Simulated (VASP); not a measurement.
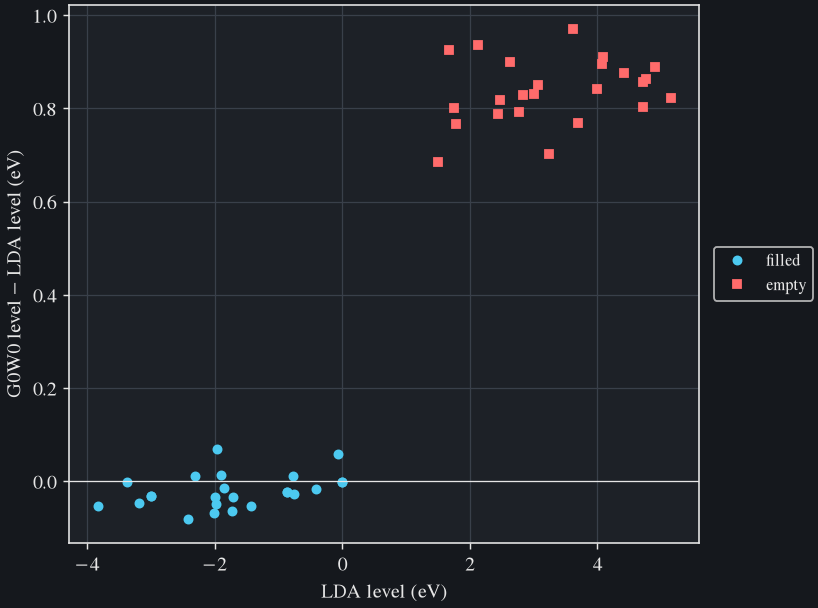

Change of each level from LDA to G0W0 against its LDA energy, both sets counted from their own valence top.

System: AlGaP₂, space group P-4m2, 4 atoms in the cell; a = 3.865 Å, c = 5.456 Å (tetragonal axes). Starting point: LDA, VASP PAW LDA potentials, release 64 (Ga_d_GW, P_GW, Al_GW), no spin polarisation, no spin-orbit coupling, 3×3×3 k mesh, 500 eV cutoff, Gaussian smearing of 0.01 eV (VASP 6.6.1). Many-body step: G0W0 with cutoff of the response function 150 eV, frequency points 64, empty bands 199 and GW iterations 1.

### By how much does the gap open?

Over the k points that were corrected, the smallest gap goes from 1.50 eV in LDA (direct at Γ) to 2.19 eV in G0W0 (direct at Γ), a change of +0.69 eV (+46 %).

### Is the valence band stretched or squeezed?

Down to 3.8 eV under the top, the filled levels keep their spacing within a few percent.

### Is the correction a rigid shift of the empty levels?

Counted from the valence top, the lowest empty level moves by +0.69 eV at Γ, +0.80 eV at (0.00, 0.00, 0.33) and +0.82 eV at (0.33, 0.00, 0.00); over the 6 points that were corrected the shifts run from +0.69 to +0.93 eV: a spread of 0.24 eV on a mean of 0.80 eV, so one scissor shift describes this level only roughly.

| k point | LDA direct gap (eV) | G0W0 direct gap (eV) |
| --- | --- | --- |
| Γ | 1.50 | 2.19 |
| (0.00, 0.00, 0.33) | 2.63 | 3.46 |
| (0.33, 0.00, 0.00) | 2.89 | 3.73 |

The k mesh is coarse (spacing up to 0.54 Å⁻¹), so the values aren't converged. Bands, screening cutoff and mesh are small and nothing is extrapolated, so the quasiparticle values aren't converged. An odd mesh through Γ misses points on the zone boundary, where band edges often lie. The cell comes from a database of computed structures, and whether it is the stable form of this composition wasn't checked.

The VASP run behind this (4 atoms in its input) took 5 min on one MPI rank of Intel Xeon Platinum 8488C (Sapphire Rapids). Command: `mpirun -np 1 vasp_std > vasp.out`. The host was shared with other jobs, which can slow a run.
